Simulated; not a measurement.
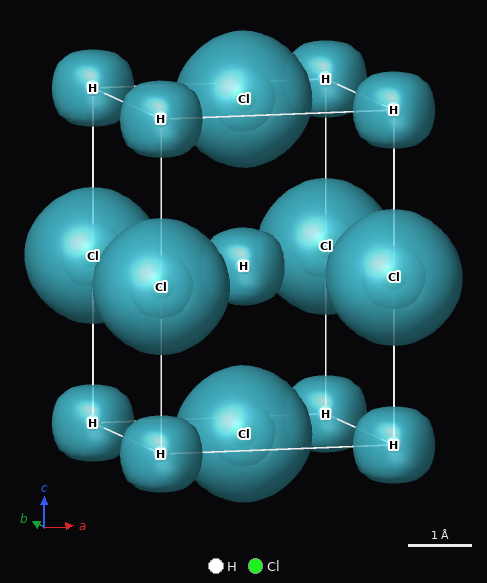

Figure 1: HCl. Isosurface of the electron localisation function at 0.8 (cyan), seen slightly off an axis. Core shells and regions of very low density are left out.

Space group I4/mmm; changed on purpose from its base cell (strain +0.000 along x and y, -0.015 along z, atoms carried along); computed pressure about −10 GPa in this cell.

These are results of an electronic-structure code, DFT r2SCAN, scalar-relativistic, plane waves, PAW, not measurements.

In a PAW calculation such maps are meaningful between the atoms, not at the nuclei.

Question: Where are the electrons localised?

Answer: The ELF exceeds this value in two regions around hydrogen nuclei and two regions wrapped around Cl (the valence shell of each), counted in one cell of 4 atoms. Regions shared between cells count once.

Values along some short contacts:
Cl–H (2.70 Å): the ELF climbs to about 1 towards the hydrogen, as it does in any bond to H. Cl–H (2.74 Å): the ELF climbs to about 1 towards the hydrogen.

Question: Metal or insulator at this level of theory?

Answer: It is gapless in this calculation (a metal or semimetal).

Run time: the r2SCAN single point behind this (2 atoms in its input) took 16 s on one thread of Arm Neoverse V2, with a peak memory of 0.52 GiB. Launch command: `dft run input.yaml --threads 1 --pin off --max-ram 2560MiB --backend cpu --events-out ev --progress --plain --runs-dir out`. The host was shared, and the program was a development build.
